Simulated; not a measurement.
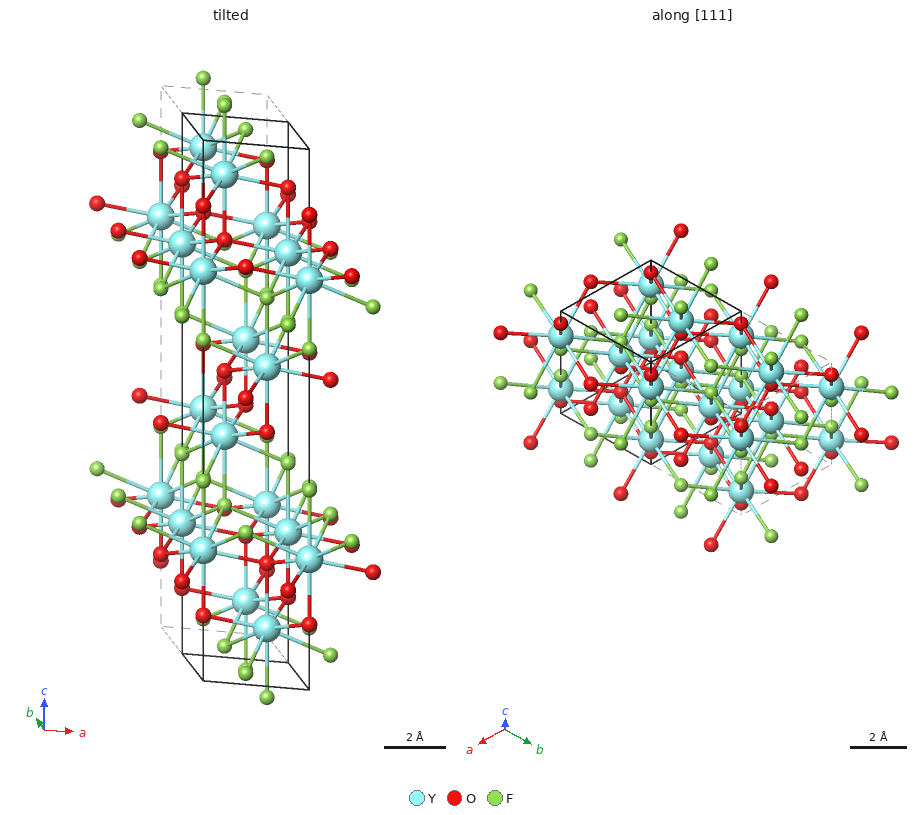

Ball-and-stick model, viewed slightly off an axis and along [111]. Solid lines give the conventional unit cell, repeated here 1×2×1 times. A few atoms beyond the faces are included.

The stoichiometry is YOF. Space group R-3m (No. 166), lattice rhombohedral (trigonal R). Counting shared atoms by their share gives 6 Y, 6 O, 6 F, or 18 atoms. The Y atoms are each bonded to four O and four F in a distorted cubic arrangement (about 2.2 Å to O, 2.4 Å to F). Around each O lie four Y in a distorted tetrahedral arrangement at about 2.2 Å. About every F there are four Y in a distorted tetrahedral arrangement at about 2.4 Å. The bonds build a three-dimensional framework.

Starting structure: a structure as deposited in the Crystallography Open Database. What is shown is the relaxed result from DFT LDA, scalar-relativistic, plane waves, PAW.

Timing: the LDA cell relaxation behind this (6 atoms in its input) took 8.2 s (wall time) on 2 threads of Arm Neoverse V2, with a peak memory of 0.38 GiB. The host was shared, and the program was a development build.
